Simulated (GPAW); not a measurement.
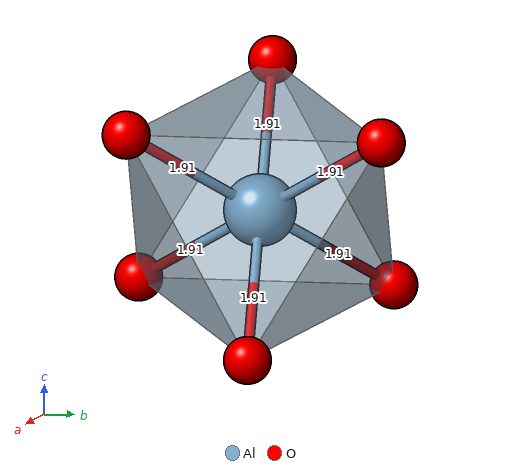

Coordination of Al in LaAlO3 (R-3c); bond lengths in Å. The shape measure S (0 to 100) is the computed least-squares distance from an ideal polyhedron; S = 0 means ideal. Origin: an entry of the Crystallography Open Database, as set up for an electronic-structure calculation.

> Name the coordination polyhedron and say how regular it is.

AlO6: an essentially ideal octahedron (coordination number 6, S = 0.00; next best trigonal prism, S = 16.7).

> Does the central atom sit at the centroid of its ligands?

Yes, to within 0.01 Å; the site symmetry is -3.

Cost: the PBE single point behind this (10 atoms in its input) took 6.4 min (wall time) on one thread of Arm Neoverse V1. The host was shared with other jobs, which can slow a run.
